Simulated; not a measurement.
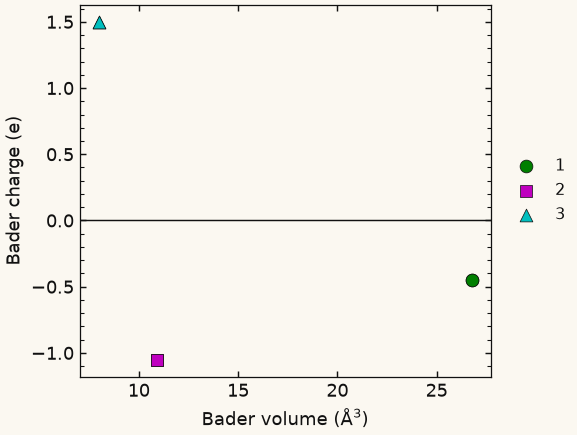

Bader charges of the atoms (positive: electrons lost), against the volumes of their basins.

The material is FeClO, space group Pmmn, 6 atoms in the cell.

DFT with PBE, PAW plane waves, spin-polarised, 5×6×3 k mesh.

Question: Which number is which element?

Answer: 1 is Cl; 2 is O; 3 is Fe. The Bader charges are Fe +1.50 e, Cl −0.45 e and O −1.05 e.

The atoms aren't at rest in this cell (largest force 1.3 eV/Å), so the relaxed material can differ. The cell is at 10 GPa in this functional.

Run time: the run behind this (6 atoms in its input) took 1.9 min on one thread (processor not recorded). The program was a development build.
